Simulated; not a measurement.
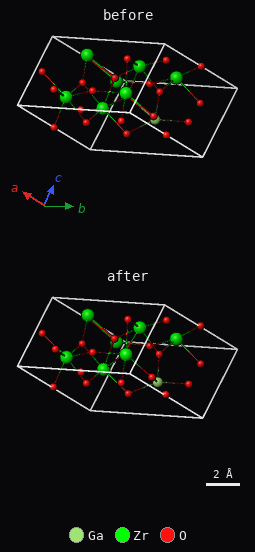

The structure of a defect cell of composition Zr7GaO16 before (top) and after (bottom) a relaxation, at one scale.

The picture is a ball-and-stick view of the cell of the calculation (origin shifted), seen from a free direction.

The calculation used an electronic-structure code, DFT PBE, scalar-relativistic, plane waves, PAW. Settings: plane-wave cutoff 420 eV; k-point mesh 2 × 2 × 2; occupations gaussian; smearing width 0.02 eV; mesh shifted by (0.5, 0.5, 0.5); collinear spin; atoms relaxed in a fixed cell; force threshold 0.03 eV/Å; at most 40 steps.

Describe what moved and what it gained.

After 8 geometry steps the energy has fallen by 0.348 eV per cell of the calculation. The largest force component goes from 0.76 to 0.018 eV/Å. The atom that moves furthest is an O atom (0.31 Å along [2 −1 1]). By element the largest moves are O 0.31 Å, Ga 0.18 Å, Zr 0.07 Å. The lattice vectors keep their values. Some distances before and after: Ga–O 2.271 → 2.758 Å, O–Zr 2.299 → 2.547 Å, Ga–O 2.083 → 1.941 Å, Ga–O 2.166 → 2.037 Å. Bond angles that change, for instance: Ga–O–Zr 108.1° → 120.5°, O–Ga–O 115.2° → 105.1°, Ga–O–Zr 109.5° → 118.2°.

Limits of the set-up: the k-point mesh is coarse for a cell with partly filled bands; the periodic images lie only 6.8 Å apart, so the values are limited by the cell's size.

Time and hardware: the PBE relaxation behind this (24 atoms in its input) needed 2.4 min on 8 threads of Arm Neoverse V1, with a peak memory of 1.5 GiB. Launch command: `dft run input.yaml --threads 8 --pin off --max-ram 16384MiB --backend cpu --events-out ev --progress --plain --runs-dir out`. The host was shared with other jobs. The program was a development build.
